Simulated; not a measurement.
## Two runs on Cs$_{2}$MoCl$_{6}$

System: Cs$_{2}$MoCl$_{6}$ (Fm-3m, 9 atoms in the cell).
Method of the first run: DFT, LDA, plane waves, PAW, no spin polarisation.

The structure derives from an entry of the Crystallography Open Database. Text and figures count atoms from 1; the logs count them from 0 in places.

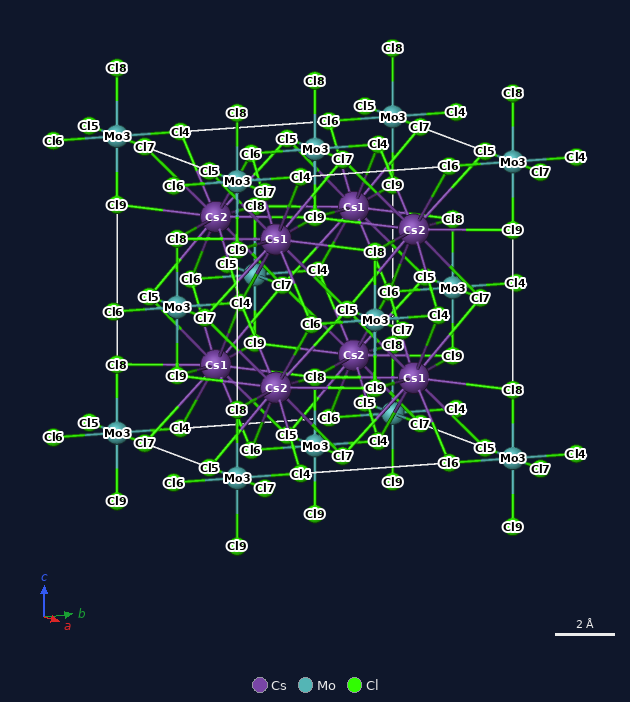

The structure as given in the input (ball-and-stick view of the cell 4 times as large as that of the calculation, set on its symmetry axes, seen slightly off an axis; bonded neighbours outside the cell are drawn too; atoms are numbered from 1 in the order of the input).

### The input, the first run
```yaml
crystal:
  lattice:
    - [0.0, 5.158766, 5.158766]
    - [5.158766, 0.0, 5.158766]
    - [5.158766, 5.158766, 0.0]
  atoms:
    - { symbol: Cs, position: [0.25, 0.25, 0.25] }
    - { symbol: Cs, position: [0.75, 0.75, 0.75] }
    - { symbol: Mo, position: [0.0, 0.0, 0.0] }
    - { symbol: Cl, position: [0.2306, 0.7694, 0.2306] }
    - { symbol: Cl, position: [0.2306, 0.7694, 0.7694] }
    - { symbol: Cl, position: [0.7694, 0.2306, 0.7694] }
    - { symbol: Cl, position: [0.7694, 0.2306, 0.2306] }
    - { symbol: Cl, position: [0.2306, 0.2306, 0.7694] }
    - { symbol: Cl, position: [0.7694, 0.7694, 0.2306] }
  symmetry: { tolerance: 0.0003 }
kpoints:
  mp_grid: { grid: [3, 3, 3], shift: [0, 0, 0] }
magnetization:
  spin_polarized: false
scf:
  occupations: { method: fermi_dirac, width: 0.0817 }
  mixing: { algorithm: msr1, beta: 0.5, ndim: 8 }
hamiltonian:
  pseudopotentials: { kind: paw }
  xc: lda
basis:
  ecutwfc: 420
output:
  forces: true
  stress: true
  eigenvalues: true
  write_density: true
  write_potential: true
  elf: true
  volumetric_format: npy
```

Launched with:
```bash
dft run input.yaml --threads 1 --pin off --max-ram 2560MiB --backend cpu --events-out ev --progress --plain --runs-dir out
```

Hardware: 1 thread of Arm Neoverse V2, 24 GiB of memory available, shared host.

### Output, shortened to warnings, some set-up lines, iterations and results (the first run)
```
Basis set: ecut = 420 eV, 5329 PW (Γ)
Symmetry: 48 space group operations
k-points: 4 of 27
Initial density: superposition of atomic densities (neutral atoms: chi_scale 0, normalization atom), corrected by the library's trained network
[...]
SCF iter   1: F=—  HF=-22129.898744 eV  |F-HF|=—  |Δ(HF+E_count)|=         —  Δρ=5.79e-3  dr2=1.05e-1  ethr=1.77e-3  ⟨swp⟩=8.0  Hψ=798  notcnv=0  defer=2
SCF iter   2: F=—  HF=-22129.885452 eV  |F-HF|=—  |Δ(HF+E_count)|=   1.33e-2  Δρ=3.53e-3  dr2=5.14e-2  ethr=1.42e-4  ⟨swp⟩=1.5  Hψ=218  notcnv=0  defer=4
SCF iter   3: F=—  HF=-22129.876891 eV  |F-HF|=—  |Δ(HF+E_count)|=   8.56e-3  Δρ=1.57e-3  dr2=1.37e-2  ethr=6.94e-5  ⟨swp⟩=2.2  Hψ=313  notcnv=0  defer=4
SCF iter   4: F=—  HF=-22129.876043 eV  |F-HF|=—  |Δ(HF+E_count)|=   8.48e-4  Δρ=1.06e-3  dr2=9.01e-3  ethr=1.85e-5  ⟨swp⟩=2.0  Hψ=258  notcnv=0  defer=4
SCF iter   5: F=—  HF=-22129.875020 eV  |F-HF|=—  |Δ(HF+E_count)|=   1.02e-3  Δρ=6.56e-4  dr2=3.09e-3  ethr=1.22e-5  ⟨swp⟩=1.0  Hψ=178  notcnv=0  defer=4
SCF iter   6: F=—  HF=-22129.874540 eV  |F-HF|=—  |Δ(HF+E_count)|=   4.80e-4  Δρ=1.53e-4  dr2=1.38e-4  ethr=4.18e-6  ⟨swp⟩=2.0  Hψ=187  notcnv=0  defer=4
SCF iter   7: F=—  HF=-22129.874523 eV  |F-HF|=—  |Δ(HF+E_count)|=   1.67e-5  Δρ=3.29e-5  dr2=3.22e-6  ethr=1.87e-7  ⟨swp⟩=2.5  Hψ=285  notcnv=0  defer=4
SCF iter   8: F=—  HF=-22129.874362 eV  |F-HF|=—  |Δ(HF+E_count)|=   1.61e-4  Δρ=6.67e-6  dr2=1.43e-7  ethr=4.35e-9  ⟨swp⟩=2.0  Hψ=317  notcnv=0  defer=4
SCF iter   9: F=-22129.874362 eV  HF=-22129.874362 eV  |F-HF|=8.62e-10  |Δ(HF+E_count)|=   2.49e-8  Δρ=9.40e-7  dr2=2.07e-9  ethr=1.35e-10  ⟨swp⟩=15.5  Hψ=1437  notcnv=0
SCF 1 converged in 9 iterations: F = -22129.874362 eV  dr2 = 2.07e-9
SCF converged after 9 iterations
Free energy (F): -22129.874362 eV
Harris-Foulkes:  -22129.874362 eV  (|F-HF|=8.62e-10)
Internal energy: -22129.622707 eV  (E = F + TS)
E sigma→0 (E₀):  -22129.748534 eV
Entropy (-TS):   -0.251654 eV (-27.962 meV/atom)
Fermi energy:    4.401606 eV
--- Per-component energies (eV) ---
  E_band       = -505.845118
  E_kinetic    = 1686.704300
  E_local      = -4338.052379  (includes V_loc(G=0)·N_el)
  E_nonlocal   = 393.847084
  E_hartree    = 1569.524701
  E_xc         = -1159.907676
  E_vxc        = -1205.861967  (∫ρ·V_xc dr)
  E_paw        = -16645.629444  (= ΣΔE_a)
  E_vpaw       = -181.531324  (= ΣTr[D̂ρ^β])
  E_aug_tail   = 0.000616  (compensation charges beyond the density's cutoff)
  E_ewald      = -3638.266787
  E_core_change = 2.156879  (= ΣΔE_core)
  E_smearing   = -0.251654  (= −TS)
  E_closure    = -0.000000  (closes the sum)
  Σ components = -22129.874362   (vs F -22129.874362, Δ=0.00e0)
--- Forces (eV/Å), atoms counted from 1 ---
  atom   1  Cs    -0.00000000     0.00000000     0.00000000
  atom   2  Cs    -0.00000000     0.00000000    -0.00000000
  atom   3  Mo    -0.00000000    -0.00000000     0.00000000
  atom   4  Cl     0.00000000    -0.29797650     0.00000000
  atom   5  Cl     0.29797650     0.00000000    -0.00000000
  atom   6  Cl     0.00000000     0.29797650     0.00000000
  atom   7  Cl    -0.29797650    -0.00000000     0.00000000
  atom   8  Cl     0.00000000     0.00000000    -0.29797650
  atom   9  Cl     0.00000000     0.00000000     0.29797650
  max |Σ_I F_I| component: 1.11e-16 eV/Å
--- Stress (GPa, compression-positive) ---
       -2.566175      -0.000000      -0.000000
        0.000000      -2.566175       0.000000
       -0.000000       0.000000      -2.566175
  P = ⅓ Tr σ = -2.5662 GPa (-25.662 kbar)
```

The input of the second run differs as follows (lines with − go, lines with + come):
```diff
-  mixing: { algorithm: msr1, beta: 0.5, ndim: 8 }
+  eigensolver: { kind: davidson }
-  xc: lda
+  xc: pbesol
```

What does this change do to the results?

The total energies belong to different methods, so their difference says nothing on which is more stable or more accurate. The pressure goes from −2.57 to −0.88 GPa. The largest force goes from 0.298 to 0.154 eV/Å. The functional changes from LDA to PBEsol. Along LDA, PBEsol, PBE and RPBE the binding weakens and the preferred volume grows, so the same cell is under more pressure with the later ones. The SCF takes 8 iterations against 9.

### Output, shortened to warnings, some set-up lines, iterations and results (the second run)
```
Basis set: ecut = 420 eV, 5329 PW (Γ), exchange–correlation on 100×100×100 points (8 copies of the dense FFT grid, shifted against one another)
Symmetry: 48 space group operations
k-points: 4 of 27
Initial density: superposition of atomic densities (neutral atoms: chi_scale 0, normalization atom), corrected by the library's trained network
[...]
SCF iter   1: F=—  HF=-22446.808759 eV  |F-HF|=—  |Δ(HF+E_count)|=         —  Δρ=3.80e-3  dr2=6.92e-2  ethr=1.77e-3  ⟨swp⟩=15.5  Hψ=864  notcnv=0
SCF iter   2: F=—  HF=-22446.802833 eV  |F-HF|=—  |Δ(HF+E_count)|=   5.93e-3  Δρ=2.08e-3  dr2=1.65e-2  ethr=9.36e-5  ⟨swp⟩=4.8  Hψ=528  notcnv=0  defer=13
SCF iter   3: F=—  HF=-22446.802283 eV  |F-HF|=—  |Δ(HF+E_count)|=   5.50e-4  Δρ=1.25e-3  dr2=9.87e-3  ethr=2.23e-5  ⟨swp⟩=3.8  Hψ=377  notcnv=0  defer=3
SCF iter   4: F=—  HF=-22446.801347 eV  |F-HF|=—  |Δ(HF+E_count)|=   9.35e-4  Δρ=7.77e-4  dr2=4.62e-3  ethr=1.33e-5  ⟨swp⟩=2.2  Hψ=347  notcnv=0  defer=2
SCF iter   5: F=—  HF=-22446.800892 eV  |F-HF|=—  |Δ(HF+E_count)|=   4.56e-4  Δρ=4.16e-4  dr2=9.19e-4  ethr=6.24e-6  ⟨swp⟩=3.2  Hψ=358  notcnv=0  defer=1
SCF iter   6: F=—  HF=-22446.800570 eV  |F-HF|=—  |Δ(HF+E_count)|=   3.22e-4  Δρ=7.62e-5  dr2=3.73e-5  ethr=4.77e-8  ⟨swp⟩=3.8  Hψ=779  notcnv=0
SCF iter   7: F=—  HF=-22446.800566 eV  |F-HF|=—  |Δ(HF+E_count)|=   3.56e-6  Δρ=2.73e-5  dr2=2.32e-6  ethr=4.77e-8  ⟨swp⟩=3.0  Hψ=440  notcnv=0
SCF iter   8: F=-22446.800566 eV  HF=-22446.800566 eV  |F-HF|=4.73e-9  |Δ(HF+E_count)|=   5.42e-7  Δρ=3.41e-6  dr2=2.24e-8  ethr=3.14e-9  ⟨swp⟩=3.8  Hψ=433  notcnv=0
SCF 1 converged in 8 iterations: F = -22446.800566 eV  dr2 = 2.24e-8
  Residual-converged pass: ⟨swp⟩=7.2  Hψ=1267  notcnv=0  reapply=4  max |occ|·‖R‖ = 8.7e-9 eV (tolerance 1.0e-8 eV)  dr2=1.80e-8  dr2_onsite=9.56e-10  max |Δocc| = 2.9e-9
SCF converged after 8 iterations
Free energy (F): -22446.800566 eV
Harris-Foulkes:  -22446.800566 eV  (|F-HF|=4.73e-9)
Internal energy: -22446.544830 eV  (E = F + TS)
E sigma→0 (E₀):  -22446.672698 eV
Entropy (-TS):   -0.255735 eV (-28.415 meV/atom)
Fermi energy:    4.613385 eV
--- Per-component energies (eV) ---
  E_band       = -492.935578
  E_kinetic    = 1686.547117
  E_local      = -4325.494544  (includes V_loc(G=0)·N_el)
  E_nonlocal   = 380.432011
  E_hartree    = 1571.119574
  E_xc         = -1161.060421
  E_vxc        = -1205.508840  (∫ρ·V_xc dr)
  E_paw        = -16960.790583  (= ΣΔE_a)
  E_vpaw       = -171.152472  (= ΣTr[D̂ρ^β])
  E_aug_tail   = 0.000590  (compensation charges beyond the density's cutoff)
  E_ewald      = -3638.266787
  E_core_change = 0.968212  (= ΣΔE_core)
  E_smearing   = -0.255735  (= −TS)
  E_closure    = 0.000000  (closes the sum)
  Σ components = -22446.800566   (vs F -22446.800566, Δ=0.00e0)
--- Forces (eV/Å), atoms counted from 1 ---
  atom   1  Cs    -0.00000000    -0.00000000     0.00000000
  atom   2  Cs    -0.00000000    -0.00000000     0.00000000
  atom   3  Mo    -0.00000000    -0.00000000     0.00000000
  atom   4  Cl     0.00000000    -0.15353012     0.00000000
  atom   5  Cl     0.15353012     0.00000000    -0.00000000
  atom   6  Cl    -0.00000000     0.15353012     0.00000000
  atom   7  Cl    -0.15353012    -0.00000000    -0.00000000
  atom   8  Cl     0.00000000     0.00000000    -0.15353012
  atom   9  Cl     0.00000000    -0.00000000     0.15353012
  max |Σ_I F_I| component: 2.80e-17 eV/Å
--- Stress (GPa, compression-positive) ---
       -0.880661      -0.000000      -0.000000
       -0.000000      -0.880661       0.000000
        0.000000       0.000000      -0.880661
  P = ⅓ Tr σ = -0.8807 GPa (-8.807 kbar)
```

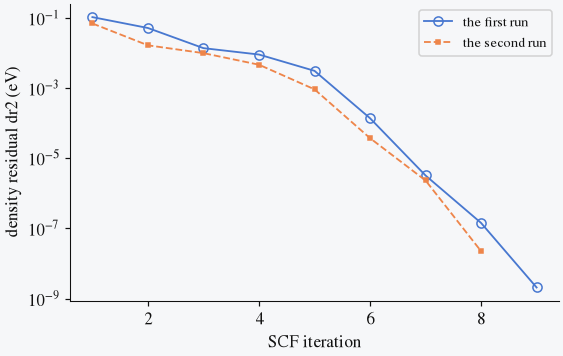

Convergence of the two runs: density residual dr2 against the SCF iteration. The first run takes 9 iterations in all, and the second run takes 8.

### The two runs side by side

```tsv
quantity	the first run	the second run
outcome	converged	converged
free energy per atom (eV)	−2458.8749	−2494.0890
energy per atom, smearing taken to zero (eV)	−2458.8609	−2494.0747
pressure (GPa)	−2.57	−0.88
largest force (eV/Å)	0.298	0.154
SCF iterations	9	8
irreducible k-points	4	4
plane waves at Γ	5329	5329
wall time (shared host)	4 s	4.8 s
```
